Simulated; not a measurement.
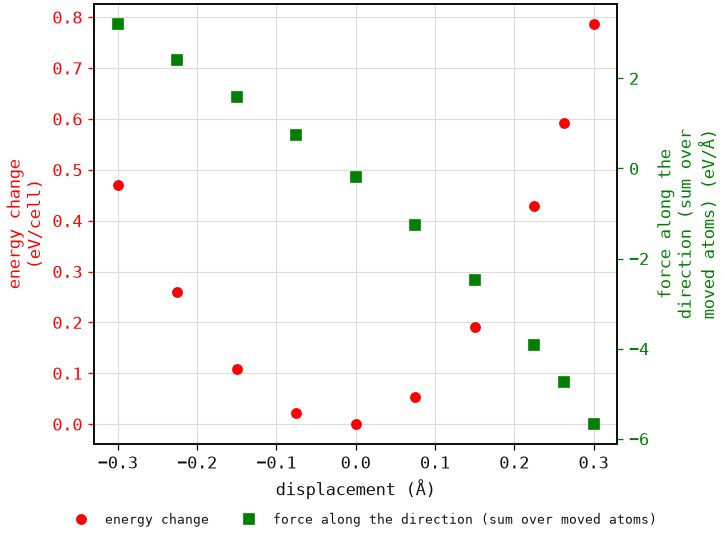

Energy change and force along the direction (sum over moved atoms) against displacement for ZnS, space group P6_3mc (No. 186).

The energy rises on both sides of the starting structure, which is therefore the lowest of these points. The energy change is 0.4692 eV/cell at displacement −0.3000 Å and 0.7861 eV/cell at 0.3000 Å; the lowest computed point is at displacement 0.0000 Å (0.0000 eV/cell). The force along the direction (sum over moved atoms) falls from 3.20 eV/Å at displacement −0.3000 Å to −5.68 eV/Å at 0.3000 Å, and changes sign near −0.016 Å. The harmonic force constant k (E = k x²/2 near the start) is 13.1 eV/Å².

Computed with an electronic-structure code: all atoms of one element of a crystal moved along a line, all else fixed, by plane-wave density functional theory with PAW datasets, free energies less that of the undisturbed cell; scalar-relativistic. Level: r2SCAN, no spin polarisation.

wave cutoff 500 eV; k mesh 6×6×4; occupations Gaussian; smearing width 0.05 eV; k shift (0, 0, 0) (mesh steps); start as given; moved element S; direction (−0.8234, −0.4754, 0.3098) (Cartesian unit vector).

Structure:
```xyz
4
Lattice="3.8110 0.0000 0.0000 -1.9055 3.3004 0.0000 0.0000 0.0000 6.2340" Properties=species:S:1:pos:R:3 pbc="T T T"
Zn    0.0000    2.2003    0.0000
Zn    1.9055    1.1001    3.1170
S     0.0000    2.2003    2.4001
S     1.9055    1.1001    5.5171
```

Keep in mind: reference crystal is not relaxed.

Time and hardware: 10 of the runs behind this (r2SCAN single point; inputs of 4 atoms) took 9.6 to 40 s of wall time each (median 33 s), on one thread of Arm Neoverse V2 or Intel Xeon at 2.5 GHz (Skylake/Cascade Lake). Launch command: `dft run input.yaml --threads 1 --pin off --max-ram 2560MiB --backend cpu --events-out ev --progress --plain --runs-dir out`. The hosts were shared, so the times are rough. The program was a development build.
